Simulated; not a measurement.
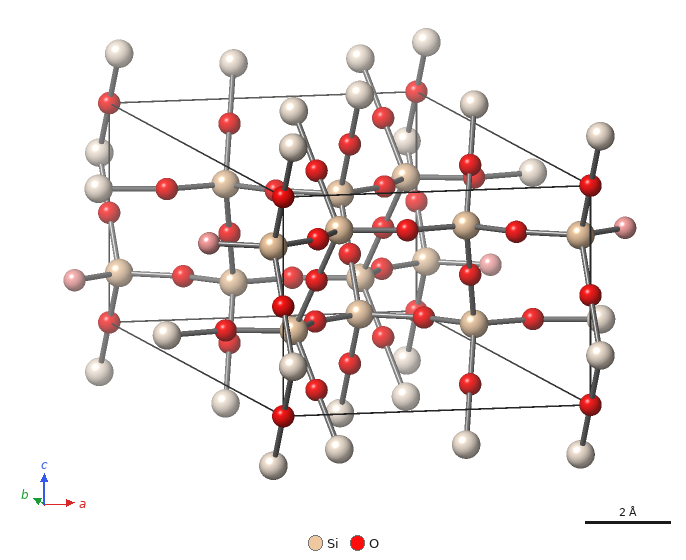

We look at a ball-and-stick model of the crystal slightly off an axis. The wireframe shows the conventional unit cell. Bonded atoms from the next cells complete the picture, in fainter colours.

Treated as bonds: O–Si up to 2.05 Å (cut-off distances).

The composition is SiO2.

### Which atoms are bonded to Si?

Four O in a tetrahedral arrangement at about 1.6 Å.

### Which atoms are bonded to O?

Each O has two Si at about 1.6 Å.

### What kind of network do the bonds form?

The bonds build a three-dimensional framework.

The cell started as a structure listed in the Materials Project. Earlier steps of the study, as a rule a relaxation of our own, may have changed the cell and positions, so they can lie some per cent off the listed ones. It was run through an electronic-structure code as a DFT input.

Time and hardware: the PBEsol single point behind this (18 atoms in its input) needed 7 s of wall time on 4 threads of Arm Neoverse V2, with a peak memory of 0.96 GiB. The host was shared, and the program was a development build.
